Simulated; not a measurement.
FeO

Space group P-1; the calculation finds a residual pressure of about −13 GPa at this fixed cell; spin-polarised. It comes out metallic at this level (no Hubbard term), which in such compounds can be an artefact. Net moment 0.1 μB in the 4-atom cell of the calculation; not all magnetic orders were tried. So large a residual pressure suggests that the database cell is idealised or belongs to other conditions. The cell comes from a database of computed structures, not from a measurement.

Input file:

```
crystal:
  lattice:
    - [3.0488587354, 0.0, 0.0]
    - [1.5215942087, 2.6823606015, 0.0]
    - [0.1382020491, 0.2344548864, 5.2676308955]
  atoms:
    - { symbol: Fe, position: [0.5, 0.5, 0.0], spin: 4.0 }
    - { symbol: Fe, position: [0.5, 0.5, 0.5], spin: 4.0 }
    - { symbol: O, position: [0.163763, 0.170933, 0.255701] }
    - { symbol: O, position: [0.836237, 0.829067, 0.744299] }
magnetization:
  spin_polarized: true
basis:
  ecutwfc: 420
  fft_grid_basis: typed
kpoints:
  mp_grid: { grid: [10, 10, 6] }
hamiltonian:
  xc: pbe
scf:
  occupations: { method: gaussian, width: 0.05 }
output:
  forces: true
  stress: true
  eigenvalues: true
  bader: true
  write_density: true
  volumetric_format: npy
  populations: true
  elf: true
```

Command:

```sh
dft run input.yaml --threads 2 --pin off --max-ram 4096MiB --backend cpu --events-out ev --progress --plain --runs-dir out
```

The picture shows the conventional cell of the magnetic structure (a = 3.05 Å, b = 3.08 Å, c = 5.27 Å, α = 87.04°, β = 88.50°, γ = 60.44°).

Computed with DFT PBE, scalar-relativistic, plane waves, PAW.

What will a map of ρ − Σ ρ(atoms) show?

Answer. Fe–O (2.17 Å): Δρ is +0.010 e/Å³ at the midpoint, so little or no bond charge builds up halfway.
- Fe–Fe (2.64 Å): Δρ is −0.02 e/Å³ at the midpoint.
- Over the whole cell, outside the masked cores, the largest gain lies at the edge of the masked core of O, and the largest loss, 0.06 e/Å³, lies 1.0 Å from an iron nucleus and 1.6 Å from an oxygen one.
- In all about 0.20 e an atom is rearranged against the free atoms.
- Bader charges: Fe +1.26 and O −1.26 e.

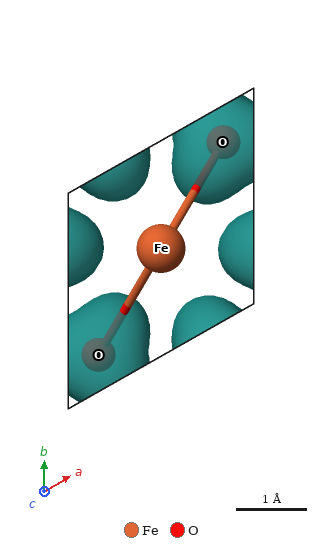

Computed deformation density: teal surfaces at +0.06, none at −0.06 e/Å³, in the conventional cell of the magnetic structure seen along the c axis (the regions close to the nuclei are left out).

Cores are masked to 0.9 Å (Fe) and 0.6 Å (O).

In a PAW calculation such maps are meaningful between the atoms, not at the nuclei.

The run behind this (4 atoms in its input) needed 2.1 min on 2 threads of Intel Xeon Platinum 8259CL (Skylake/Cascade Lake), with a peak memory of 1.1 GiB. The host was shared, so the time is rough. The program was a development build.
